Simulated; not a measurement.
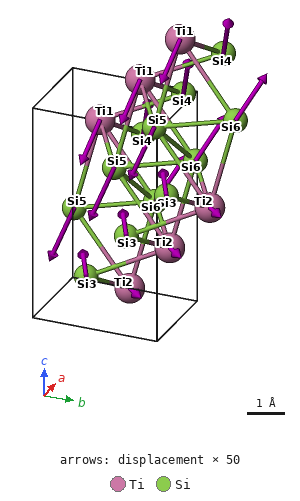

A relaxation of a crystal of TiSi2 (set up in P1). The starting structure is drawn; purple arrows show the displacements, 50 times their true length.

The picture is a ball-and-stick view of the cell of the calculation, reduced to other axes, repeated 3 × 1 × 1 with one cell outlined, seen from a free direction. Lengths and directions refer to the drawn axes.

Case: all atoms moved at random, sigma 0.02 Å for each component; relaxed back.

All numbers below come from DFT PBEsol, scalar-relativistic, plane waves, PAW. (plane-wave cutoff 420 eV; k-point mesh 10 × 10 × 10; occupations gaussian; smearing width 0.15 eV; no spin polarisation; cell and atoms relaxed; force threshold 0.01 eV/Å; at most 80 steps)

Describe the change and its energy.

Answer. The atom that moves furthest relative to the cell is Si5 (0.036 Å roughly along [−3 0 −1]). By element the largest moves are Si 0.036 Å, Ti 0.028 Å. The drawn cell changes at constant volume: a unchanged at 3.517 Å, b unchanged at 3.556 Å, c 6.902 → 6.900 Å (0.0 %). Some distances before and after: Ti1–Si6 2.705 → 2.650 Å, Ti1–Si3 2.749 → 2.792 Å, Si5–Si6 2.538 → 2.501 Å, Si5–Si6 (another image) 2.464 → 2.501 Å. Within 0.06 Å the space group is Pm at the start and Cmcm at the end; at a tighter tolerance it can be lower. Over 4 accepted moves (5 points after the start) the energy falls by 4.3 meV per atom. Largest force component: 0.37 eV/Å at the start, 0.0013 eV/Å at the end. The pressure goes from 0.10 to 0.00 GPa. The SCF was repeated once at an unchanged geometry on a basis and grid sized afresh for the cell, which shifted the energy by less than 0.05 meV per atom at most.

The PBEsol cell relaxation behind this (6 atoms in its input) took 5.2 min (wall time) on 2 threads of Arm Neoverse V2, with a peak memory of 1.1 GiB. Command: `dft run input.yaml --threads 2 --pin off --max-ram 5120MiB --backend cpu --events-out ev --progress --plain --runs-dir out`. The host was shared, so the time is rough. The program was a development build.
